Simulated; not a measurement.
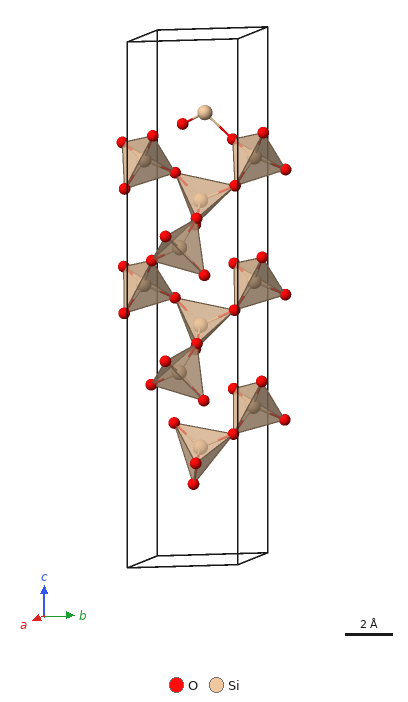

Figure 1. The input geometry (polyhedral view of the cell of the calculation, with the vacuum cut short, seen slightly off an axis; polyhedra are completed across the faces of the cell).

Single-point calculation of SiO2

System: SiO2 (slab, 27 atoms in the cell).
Method: DFT, r2SCAN, plane waves, PAW, no spin polarisation.

The structure derives from an entry of the Crystallography Open Database.

Log:
```
Engine: dft, x86_64-unknown-linux-gnu
Pseudopotentials: kind: paw
Pseudopotential: O, paw, valence charge 6, recommended cutoff 500 eV (meta_gga), O.paw
Pseudopotential: Si, paw, valence charge 4, recommended cutoff 500 eV (meta_gga), Si.paw
Functional definition: r2SCAN
  parameter k0 = 0.174
  parameter k1 = 0.065
  parameter a1 = 4.9479
  exchange = r2scan_x(k0 = k0, k1 = k1, a1 = a1)
  correlation = r2scan_c
Crystal: 27 atoms, lattice volume = 643.006 Å³
Basis set: ecut = 500 eV, 16185 PW (Γ), exchange–correlation on 144×144×900 points (64 copies of the dense FFT grid, shifted against one another)
Bands: 99, of which v1, the nominal top of the filled ones, is band 72 counted from 1 (71 counted from 0)
Symmetry: 1 space group operations
k-points: 20 of 36 (time reversal used)
Non-local potential: O, projectors of the file, l = 0: 2, l = 1: 2, l = 2: 1
Non-local potential: Si, projectors of the file, l = 0: 2, l = 1: 2, l = 2: 2
PAW form: soft (Blöchl's): semilocal exchange-correlation on the pseudo side does not see the compensation charge
PAW frozen core: O, regenerated for the run's functional (the file was generated under x = pbe(κ = 0.804, μ = 0.2195149727645171), c = pbe(β = 0.06672455060314922))
PAW frozen core: Si, regenerated for the run's functional (the file was generated under x = pbe(κ = 0.804, μ = 0.2195149727645171), c = pbe(β = 0.06672455060314922))
PAW one-centre angular grid: O, 302 points (default); XC on 160 Gauss nodes
PAW one-centre angular grid: Si, 302 points (default); XC on 160 Gauss nodes
Initial density: superposition of atomic densities (neutral atoms: chi_scale 0, normalization atom), corrected by the library's trained network
Initial wavefunctions: pseudopotential atomic-orbital guess
Functional: x = r2scan, c = r2scan; τ floored in thin density (d = 2e-4 eV/Å³)
SCF iter   1: F=-16010.959327 eV  HF=-16010.376251 eV  |F-HF|=5.83e-1  |Δ(HF+E_count)|=         —  Δρ=6.30e-3  dr2=2.49e-1  dr2_τ=2.27e0  ethr=1.77e-3  p=0.257 e·Å  D=7.22e-2 V/Å  ΔV_dip=-2.21 eV  dr2_dipole=5.83e-5  V_vac-E_F(+/−)=4.78/6.99 eV  ⟨swp⟩=7.2  Hψ=10069  notcnv=0  defer=326
efield: sawtooth ramp at fractional position 0.9754 (placed from the atoms, in the widest stretch of the axis that holds none; the zero of the levels goes with the place), width 0.0400; the density the first Hamiltonian is built on has a dipole p = 0.257 e·Å; the dipole correction subtracts the counter field D = 7.22e-2 V/Å, which shifts the + side's vacuum level by -2.21 eV against the − side's; the planar-averaged density in the ramp window peaks in size at 1.6e-5 e/Å³
preconditioner: auto → Resta (q_TF=auto, 2.126 Å⁻¹)  ε∞=2.1  [insulator: Δε(μ)=3.522 eV  Ē_g=17.035 eV  σ=0.050 eV  W_gap=1.00  n_scr=110 (ndim 8)  ℏωp=17.6 eV  f_vac=0.451  D(μ)=0.00/eV (n_scr^D=0)  ε∞_Penn≈2.1  vacuum switching on, ρ_ref=2.1e-2 e/Å³]
SCF iter   2: F=-16011.065799 eV  HF=-16011.070932 eV  |F-HF|=5.13e-3  |Δ(HF+E_count)|=   6.95e-1  Δρ=3.72e-3  dr2=4.77e-2  dr2_τ=5.92e-3  ethr=1.73e-4  p=0.249 e·Å  D=7.00e-2 V/Å  ΔV_dip=-2.14 eV  dr2_dipole=1.29e-4  V_vac-E_F(+/−)=4.70/6.84 eV  ⟨swp⟩=3.0  Hψ=4017  notcnv=0  defer=432
SCF iter   3: F=-16011.069277 eV  HF=-16011.070680 eV  |F-HF|=1.40e-3  |Δ(HF+E_count)|=   2.53e-4  Δρ=1.04e-3  dr2=5.31e-3  dr2_τ=8.19e-4  ethr=3.31e-5  p=0.231 e·Å  D=6.50e-2 V/Å  ΔV_dip=-1.99 eV  dr2_dipole=1.54e-5  V_vac-E_F(+/−)=4.76/6.75 eV  ⟨swp⟩=2.9  Hψ=2821  notcnv=0  defer=432
SCF iter   4: F=-16011.070646 eV  HF=-16011.070836 eV  |F-HF|=1.90e-4  |Δ(HF+E_count)|=   1.56e-4  Δρ=2.81e-4  dr2=3.51e-4  dr2_τ=7.00e-5  ethr=3.69e-6  p=0.233 e·Å  D=6.55e-2 V/Å  ΔV_dip=-2.00 eV  dr2_dipole=1.35e-7  V_vac-E_F(+/−)=4.70/6.71 eV  ⟨swp⟩=2.4  Hψ=3154  notcnv=0  defer=432
SCF iter   5: F=-16011.070819 eV  HF=-16011.070805 eV  |F-HF|=1.38e-5  |Δ(HF+E_count)|=   3.12e-5  Δρ=8.90e-5  dr2=2.79e-5  dr2_τ=4.93e-6  ethr=2.44e-7  p=0.233 e·Å  D=6.54e-2 V/Å  ΔV_dip=-2.00 eV  dr2_dipole=7.20e-9  V_vac-E_F(+/−)=4.70/6.71 eV  ⟨swp⟩=2.0  Hψ=3035  notcnv=0  defer=432
SCF iter   6: F=-16011.070893 eV  HF=-16011.070902 eV  |F-HF|=9.11e-6  |Δ(HF+E_count)|=   9.72e-5  Δρ=5.35e-5  dr2=1.65e-5  dr2_τ=1.83e-6  ethr=1.93e-8  p=0.232 e·Å  D=6.54e-2 V/Å  ΔV_dip=-2.00 eV  dr2_dipole=1.91e-7  V_vac-E_F(+/−)=4.70/6.70 eV  ⟨swp⟩=3.0  Hψ=3456  notcnv=0  defer=432
SCF iter   7: F=-16011.070903 eV  HF=-16011.070903 eV  |F-HF|=4.01e-7  |Δ(HF+E_count)|=   8.60e-7  Δρ=1.82e-5  dr2=1.90e-6  dr2_τ=2.96e-7  ethr=1.15e-8  p=0.233 e·Å  D=6.55e-2 V/Å  ΔV_dip=-2.00 eV  dr2_dipole=2.07e-8  V_vac-E_F(+/−)=4.70/6.70 eV  ⟨swp⟩=2.0  Hψ=2825  notcnv=0  defer=432
SCF iter   8: F=-16011.070904 eV  HF=-16011.070903 eV  |F-HF|=1.97e-7  |Δ(HF+E_count)|=   5.13e-7  Δρ=4.25e-6  dr2=7.97e-8  dr2_τ=8.98e-9  ethr=6.94e-11  p=0.233 e·Å  D=6.54e-2 V/Å  ΔV_dip=-2.00 eV  dr2_dipole=8.52e-10  V_vac-E_F(+/−)=4.70/6.70 eV  ⟨swp⟩=20.1  Hψ=16162  notcnv=0
SCF 1 converged in 8 iterations: F = -16011.070904 eV  dr2 = 7.97e-8
  greatest PAW one-centre occupation: 0.889 electrons in one spin orbital (limit 2), on the O atom at site 0 (counted from 0), in its partial waves of l = 0
SCF converged after 8 iterations
Free energy (F): -16011.070904 eV
Harris-Foulkes:  -16011.070903 eV  (|F-HF|=1.97e-7)
Internal energy: -16011.070904 eV  (E = F + TS)
E sigma→0 (E₀):  -16011.070904 eV
Fermi energy:    0.451253 eV
Dipole field:    D = 0.065422 V/Å  (p = 0.232477 e·Å, saw-weighted, corrected)
Work function:   Φ+ = 4.6999 eV   Φ− = 6.7026 eV
Levels:          The Fermi level and band energies are counted from a zero that moves with the ramp; work functions are not
--- Per-component energies (eV) ---
  E_band       = -1480.659493
  E_kinetic    = 3624.721270
  E_local      = -109776.418418  (includes V_loc(G=0)·N_el)
  E_nonlocal   = 1064.486351
  E_hartree    = 53270.834031
  E_xc         = -1794.934077
  E_vxc        = -2376.252018  (∫ρ·V_xc dr)
  E_paw        = -7571.481300  (= ΣΔE_a)
  E_vpaw       = -708.822481  (= ΣTr[D̂ρ^β])
  E_aug_tail   = 0.019057  (compensation charges beyond the density's cutoff)
  E_vtau       = 150.391001  (kinetic-family band-sum trace: ∫τ·v_τ [+ j·A + Jᵃ·Aᵃ] dr)
  E_efield     = 0.007605  (sawtooth field / dipole correction)
  E_vefield    = -0.410104  (∫n·V_field dr)
  E_ewald      = 45172.957411
  E_core_change = -1.262833  (= ΣΔE_core)
  E_smearing   = -0.000000  (= −TS)
  E_closure    = -0.000000  (closes the sum)
  Σ components = -16011.070904   (vs F -16011.070904, Δ=0.00e0)
--- Forces (eV/Å), atoms counted from 1 ---
  atom   1  O      0.00476907    -0.00095026    -0.01273714
  atom   2  O     -0.00123846     0.00125864     0.00272226
  atom   3  Si    -0.00199507     0.00152951     0.01828654
  atom   4  O      0.00075463    -0.00145692     0.00007473
  atom   5  O      0.00098196     0.00020324    -0.00258069
  atom   6  Si     0.00007918     0.00270559    -0.00422209
  atom   7  O     -0.00014162     0.00041029     0.00022217
  atom   8  O      0.00105941     0.00108792     0.00366653
  atom   9  Si    -0.00025844    -0.00056877    -0.00256077
  atom  10  O      0.00107039     0.00054424     0.00085874
  atom  11  O      0.00104322    -0.00007017     0.00004646
  atom  12  Si    -0.00041437    -0.00057990    -0.00170063
  atom  13  O      0.00030938    -0.00067749     0.00037279
  atom  14  O      0.00012999     0.00006612    -0.00109038
  atom  15  Si     0.00045972    -0.00109674     0.00074416
  atom  16  O      0.00031102     0.00044789    -0.00149225
  atom  17  O     -0.00278621    -0.00209984    -0.00056149
  atom  18  Si     0.00041694    -0.00012017     0.00036113
  atom  19  O      0.00060093     0.00113496    -0.00106277
  atom  20  O     -0.00164334    -0.00020362    -0.00034604
  atom  21  Si     0.00076896    -0.00090319     0.00121768
  atom  22  O      0.00035614     0.00003715    -0.00058838
  atom  23  O     -0.00179418     0.00112578    -0.00065545
  atom  24  Si    -0.00150445    -0.00040745     0.00022356
  atom  25  O     -0.00084439    -0.00031295    -0.00059005
  atom  26  O      0.00051232     0.00114615     0.00058263
  atom  27  Si    -0.00104550    -0.00226308     0.00069351
  max |Σ_I F_I| component: 1.15e-4 eV/Å
--- Band table (eV; the first three rows and the last of 20) ---
  k-point 0: bands = ["-23.8183", "-23.6912", "-23.4896", "-23.2269", "-22.9184", "-22.5820", "-22.2478", "-21.9770", "-21.8091", "-21.7467", "-21.7378", "-21.7339", "-21.7246", "-21.7101", "-21.6961", "-21.6883", "-21.3993", "-17.4360", "-12.7278", "-12.3514", "-11.8120", "-11.1670", "-10.4699", "-9.8125", "-9.3353", "-9.0936", "-9.0799", "-9.0425", "-8.9746", "-8.9426", "-8.7562", "-8.5192", "-8.3046", "-8.1650", "-6.9068", "-6.5520", "-6.4671", "-6.4423", "-6.3173", "-6.2423", "-6.1940", "-6.1654", "-6.1044", "-6.0457", "-5.8186", "-5.5928", "-5.5572", "-5.4495", "-5.3145", "-5.3029", "-5.2071", "-5.1053", "-5.0597", "-5.0044", "-4.9909", "-4.9880", "-4.7925", "-4.6719", "-4.6433", "-4.4500", "-4.3812", "-4.1510", "-3.9934", "-3.9324", "-3.8371", "-3.7517", "-3.6944", "-3.6573", "-3.6183", "-3.0404", "-1.8872", "-1.3413", "2.2629", "2.4384", "3.3333", "3.9054", "4.6876", "5.3372", "5.5864", "5.8514", "6.1157", "6.3343", "6.4755", "6.5639", "6.5791", "6.6840", "6.7700", "7.1263", "7.2199", "7.3845", "7.6018", "7.8030", "8.0870", "8.1649", "8.3846", "8.5288", "8.7882", "8.8818", "8.9832"]
  k-point 1: bands = ["-23.7407", "-23.6240", "-23.4442", "-23.1777", "-22.8998", "-22.6090", "-22.2470", "-22.0343", "-21.8804", "-21.8343", "-21.7649", "-21.7517", "-21.7397", "-21.7273", "-21.7072", "-21.6961", "-21.4602", "-17.4380", "-12.5421", "-12.2115", "-11.6164", "-11.1492", "-10.5416", "-9.8823", "-9.5167", "-9.2034", "-8.9990", "-8.9695", "-8.9117", "-8.8820", "-8.6547", "-8.5304", "-8.3650", "-8.2464", "-6.8712", "-6.6228", "-6.5628", "-6.4056", "-6.3811", "-6.2454", "-6.1687", "-6.1416", "-6.0857", "-5.9967", "-5.8077", "-5.7240", "-5.6014", "-5.4826", "-5.3773", "-5.2934", "-5.1727", "-5.1003", "-5.0640", "-5.0338", "-4.9590", "-4.8950", "-4.7735", "-4.6564", "-4.5820", "-4.4417", "-4.3785", "-4.2597", "-4.0882", "-3.9465", "-3.9113", "-3.8311", "-3.7321", "-3.6742", "-3.5973", "-3.0344", "-1.8399", "-1.3401", "2.2821", "2.4767", "3.7209", "4.1928", "4.7868", "5.2556", "5.6296", "5.9973", "6.2531", "6.4529", "6.5507", "6.6538", "6.7577", "6.8131", "7.0131", "7.1689", "7.3316", "7.4575", "7.6255", "7.7561", "7.9631", "8.1947", "8.3730", "8.4597", "8.6714", "8.7897", "8.8481"]
  k-point 2: bands = ["-23.5381", "-23.4635", "-23.3660", "-23.0111", "-22.8547", "-22.7282", "-22.2775", "-22.2045", "-22.0890", "-22.0041", "-21.7920", "-21.7775", "-21.7637", "-21.7410", "-21.7272", "-21.7147", "-21.5609", "-17.4418", "-12.1053", "-11.9753", "-11.1454", "-10.9610", "-10.6845", "-9.9931", "-9.8272", "-9.4916", "-9.2343", "-8.9242", "-8.9010", "-8.7591", "-8.5591", "-8.4426", "-8.3247", "-8.1590", "-6.8211", "-6.7097", "-6.6608", "-6.5581", "-6.4019", "-6.2514", "-6.1924", "-6.0975", "-6.0096", "-5.9560", "-5.8674", "-5.8080", "-5.6204", "-5.5321", "-5.4302", "-5.3835", "-5.2107", "-5.1681", "-5.0865", "-5.0149", "-4.9314", "-4.7024", "-4.6532", "-4.5443", "-4.5156", "-4.4721", "-4.4330", "-4.3509", "-4.2636", "-4.1296", "-4.0175", "-3.9774", "-3.8058", "-3.6749", "-3.5912", "-3.0253", "-1.7687", "-1.3326", "2.3103", "2.5118", "4.4409", "4.7392", "5.1301", "5.6331", "6.0472", "6.3117", "6.5257", "6.6842", "6.7312", "6.8870", "7.0056", "7.1082", "7.2273", "7.3752", "7.4427", "7.6319", "7.7484", "7.9056", "7.9499", "7.9778", "8.1482", "8.3017", "8.4383", "8.5707", "8.7742"]
  k-point 19: bands = ["-23.4005", "-23.3444", "-23.2948", "-22.9884", "-22.9025", "-22.8849", "-22.3927", "-22.3249", "-22.2007", "-21.9174", "-21.8152", "-21.7995", "-21.7690", "-21.7565", "-21.7340", "-21.7142", "-21.4166", "-17.4578", "-11.8846", "-11.7901", "-11.4829", "-10.8941", "-10.8361", "-10.0768", "-9.8075", "-9.5347", "-9.0710", "-8.9245", "-8.8515", "-8.6703", "-8.5628", "-8.4816", "-8.3121", "-8.1497", "-6.7333", "-6.7061", "-6.6774", "-6.5914", "-6.5884", "-6.4564", "-6.3193", "-6.1133", "-5.9841", "-5.9535", "-5.8419", "-5.7557", "-5.6610", "-5.5204", "-5.5018", "-5.3505", "-5.2393", "-5.1403", "-5.1128", "-4.9699", "-4.9197", "-4.7317", "-4.7135", "-4.6095", "-4.4765", "-4.4560", "-4.3243", "-4.2231", "-4.1966", "-4.1809", "-4.0166", "-3.8473", "-3.7246", "-3.6614", "-3.5729", "-3.0886", "-1.5806", "-1.3418", "2.2026", "2.2440", "5.2118", "5.5697", "5.6878", "5.9127", "6.0804", "6.2458", "6.4007", "6.6394", "6.8559", "6.9366", "7.0689", "7.1521", "7.4199", "7.4429", "7.7264", "7.7874", "7.8360", "7.8628", "8.0149", "8.0847", "8.1559", "8.2775", "8.4005", "8.5485", "8.6941"]
```

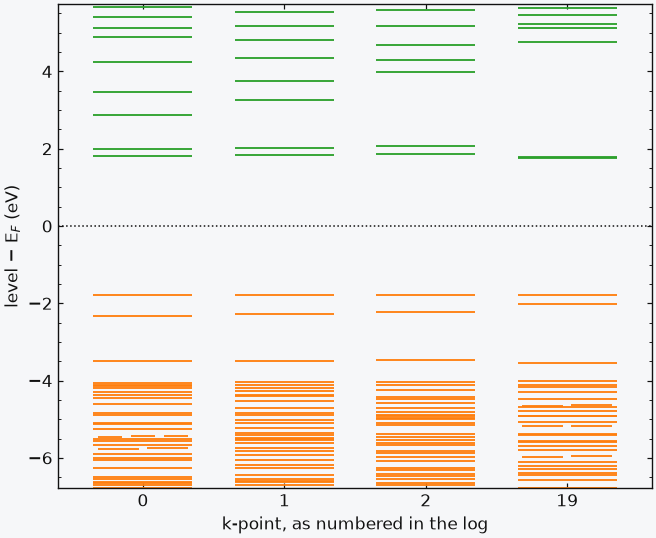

Figure 2. Kohn–Sham levels near the Fermi level (dotted) at the few k-points that the log prints; levels within 0.02 eV of each other stand side by side. Among these points the highest filled and lowest empty levels are 3.54 eV apart; the gap on the full mesh, 3.50 eV, has an edge at a point that isn't printed.

This output came from the following input.

Input:
```yaml
crystal:
  lattice:
    - [4.9249682638, 0.0, 0.0]
    - [-2.4624841319, 4.2651476293, 0.0]
    - [0.0, 0.0, 30.6109802645]
  atoms:
    - { symbol: O, position: [0.6418185026, 0.5018741792, 0.2373772632] }
    - { symbol: O, position: [0.9283471638, 0.5995865107, 0.2709891484] }
    - { symbol: Si, position: [0.595259276, 0.5514134094, 0.2884637322] }
    - { symbol: O, position: [0.5696944954, 0.8436238223, 0.3053916001] }
    - { symbol: O, position: [0.3916905122, 0.2598641629, 0.3207264527] }
    - { symbol: Si, position: [0.4432486628, -0.0118700957, 0.3419269392] }
    - { symbol: O, position: [0.1141853709, 0.7229015499, 0.3625134935] }
    - { symbol: O, position: [0.7004997193, 0.1357530742, 0.3807823605] }
    - { symbol: Si, position: [-0.0285196266, 0.4619887748, 0.4009467098] }
    - { symbol: O, position: [0.2424146278, 0.4093079846, 0.4217199617] }
    - { symbol: O, position: [0.8292590832, 0.583196586, 0.4388857831] }
    - { symbol: Si, position: [0.5047007782, 0.5272397319, 0.4597944941] }
    - { symbol: O, position: [0.560087009, 0.8515666129, 0.4806637622] }
    - { symbol: O, position: [0.3879554918, 0.2656514895, 0.4979267524] }
    - { symbol: Si, position: [0.4445475603, -0.0025921675, 0.5188061189] }
    - { symbol: O, position: [0.1205147135, 0.7301846727, 0.5399943873] }
    - { symbol: O, position: [0.7088999553, 0.142304678, 0.5565787365] }
    - { symbol: Si, position: [-0.0236666624, 0.4659892955, 0.5777902387] }
    - { symbol: O, position: [0.2462661429, 0.411691822, 0.5985749346] }
    - { symbol: O, position: [0.8306568922, 0.5800024473, 0.6161349757] }
    - { symbol: Si, position: [0.5076017601, 0.5295154953, 0.6367498135] }
    - { symbol: O, position: [0.5692341264, 0.8582991791, 0.6569789735] }
    - { symbol: O, position: [0.3847459685, 0.2663141901, 0.6749813988] }
    - { symbol: Si, position: [0.4499231839, 0.0007587087, 0.6952787037] }
    - { symbol: O, position: [0.1291915854, 0.7198263748, 0.7159891486] }
    - { symbol: O, position: [0.7136150032, 0.1530621116, 0.7332077109] }
    - { symbol: Si, position: [0.0378287039, 0.4425453998, 0.7534116015] }
  symmetry: { detect: false }
basis:
  ecutwfc: 500
kpoints:
  mp_grid: { grid: [6, 6, 1] }
hamiltonian:
  xc: r2scan
scf:
  occupations: { method: gaussian, width: 0.05 }
  lower_state_search: standard
output:
  forces: true
  eigenvalues: true
efield:
  axis: 3
  dipole_correction: true
  ramp_width: 0.04
```

Launch command:
```bash
dft run input.yaml --threads 4 --pin off --max-ram 10240MiB --backend cpu --events-out ev --progress --plain --runs-dir out
```

Key numbers:

```tsv
quantity	value
outcome	converged
electrons treated	144
free energy	−16011.0709 eV
Fermi energy	0.451 eV
gap on the k-point mesh	3.50 eV
largest force (length of the vector)	0.018 eV/Å
hardware	4 threads of Intel Xeon @ 2.50GHz (Skylake/Cascade Lake), 32 GiB of memory available, shared host
wall time	78 s (CPU time 5.1 min)
peak memory	3.3 GiB
```

Notes:

Settings chosen away from the usual ones: scf.lower_state_search set to standard; crystal.symmetry set to {"detect": false}.
